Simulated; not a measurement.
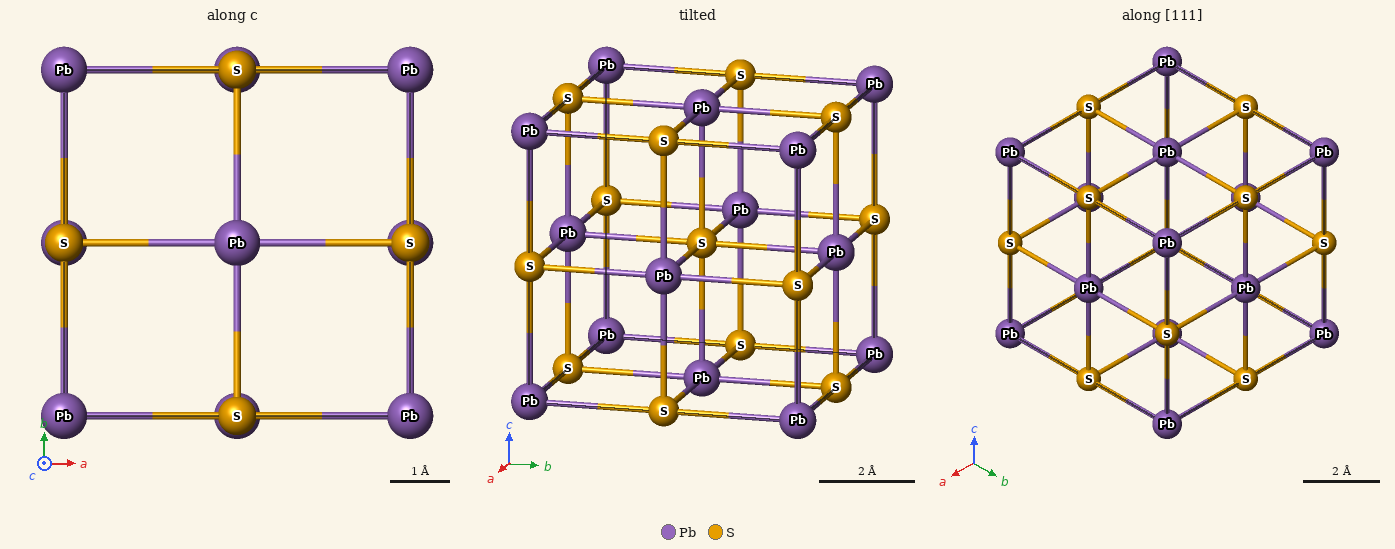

Structure drawing (ball-and-stick), viewed along the c axis, slightly off an axis and along [111]. The wireframe shows the conventional unit cell.

Contacts drawn as bonds: Pb–S up to 3.26 Å (cut-off distances).

What composition does the cell have?

Answer. PbS. The cell holds 4 Pb, 4 S, counting shared atoms by their share.

Identify the space group.

Answer. Fm-3m (No. 225), with Pb on 4a and S on 4b.

What kind of network do the bonds form?

Answer. The bonds build a three-dimensional framework.

Starting structure: a structure listed in the Materials Project, with elements exchanged, so it need not be a known form of the compound. Earlier steps of the study may have refined or changed the cell and positions. A calculation with the program used it as input.

The run behind this (8 atoms in its input, 2 SCF iterations) needed 28 s (wall time) on one thread of Arm Neoverse V1, with a peak memory of 0.46 GiB. The host was shared, and the program was a development build.
